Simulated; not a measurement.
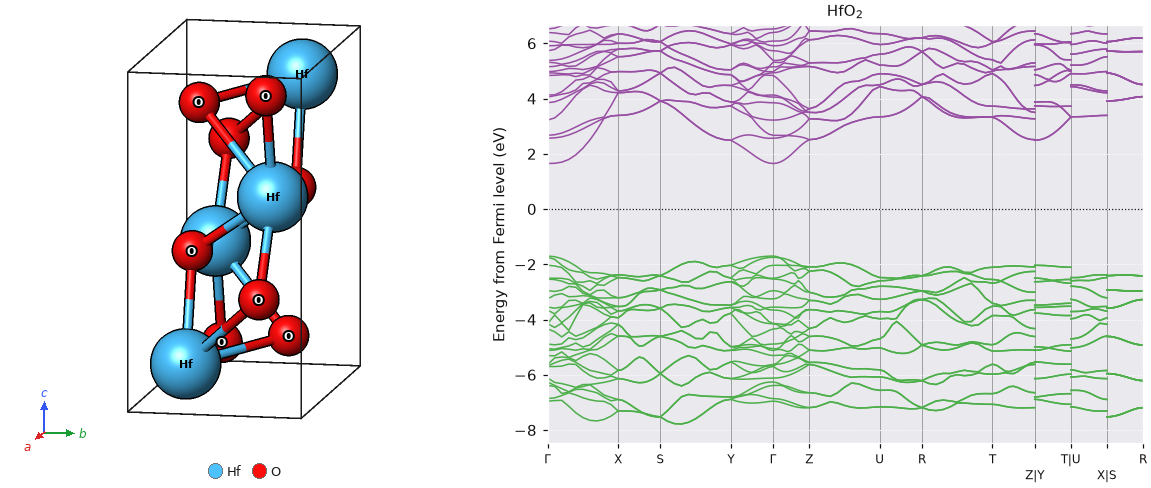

Band structure, beside the structure. Energies are counted from the Fermi level.

Structure: HfO₂, space group Pnma (No. 62), 12 atoms in the cell; a = 5.56 Å, b = 3.33 Å, c = 6.50 Å, α = 90.00°, β = 90.00°, γ = 90.00°.

Computed with an electronic-structure code: PBEsol, built-in PAW, no spin polarisation, no spin-orbit coupling, 4×6×3 k mesh, 420 eV cutoff, Fermi-Dirac smearing of 0.05 eV.

**Metal, semiconductor or insulator, and what is the gap?**

A wide-gap semiconductor or insulator. The gap along this path is 3.35 eV and direct: both edges lie at Γ.

**How much do the top valence band and the lowest conduction band disperse along the path?**

The top valence band spans 0.8 eV and the lowest conduction band 2.4 eV.

**How many bands meet at the valence-band top?**

The top valence level at Γ is a single band, not degenerate (spin aside). The next level lies only 0.04 eV lower.

Spin-orbit coupling is left out, which matters for Hf. The PAW data sets were made with another functional. LDA, GGA and most meta-GGA functionals understate gaps. The cell is at −6 GPa in this functional. The usual form of HfO2 is monoclinic. In reduced coordinates of the cell that was run, X is (0, −0.5, 0), S is (−0.5, −0.5, 0), Y is (−0.5, 0, 0), Z is (0, 0, −0.5), U is (0, −0.5, −0.5), R is (−0.5, −0.5, −0.5) and T is (−0.5, 0, −0.5).

Time and hardware: a run of the PBEsol band structure behind this (12 atoms in its input) needed 20 s (wall time) on 4 threads of Arm Neoverse V2, with a peak memory of 1 GiB. Command: `dft run input.yaml --threads 4 --pin off --max-ram 11264MiB --backend cpu --events-out ev --progress --plain --runs-dir out`. The host was shared, so the time is rough. The program was a development build.
